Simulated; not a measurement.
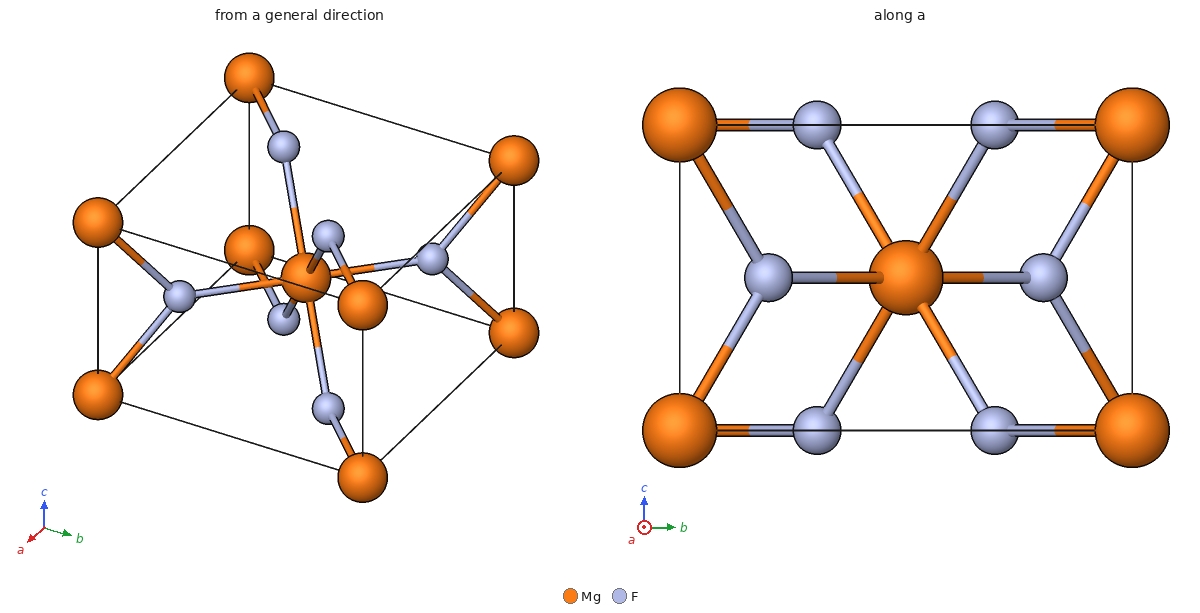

The crystal in a ball-and-stick representation, seen from a general direction and along the a axis. One conventional unit cell is framed, with atoms on its boundary repeated.

The lattice constants are a = 4.63 Å, b = 4.63 Å, c = 3.12 Å, α = 90.00°, β = 90.00°, γ = 90.00°.

Contacts drawn as bonds: F–Mg up to 2.50 Å (cut-off distances).

**Which compound is drawn?**

MgF$_{2}$. The cell holds 2 Mg, 4 F, counting shared atoms by their share.

**Name the space group.**

P4_2/mnm (No. 136), with Mg on 2a and F on 4f.

**Which prototype does it follow?**

Rutile.

**What are the neighbours of Mg?**

Each Mg has six F in a distorted octahedral arrangement at about 2.0 Å.

**Describe the coordination of F.**

Each F has three Mg at about 2.0 Å.

The cell started as a structure listed in the Materials Project. Later steps of the study changed the cell or its atoms. It went into a calculation with the program.

Cost: the run behind this (6 atoms in its input, 2 SCF iterations) took 5.7 s of wall time on one thread of Intel Xeon 6975P-C (Granite Rapids), with a peak memory of 0.4 GiB. The host was shared, and the program was a development build.
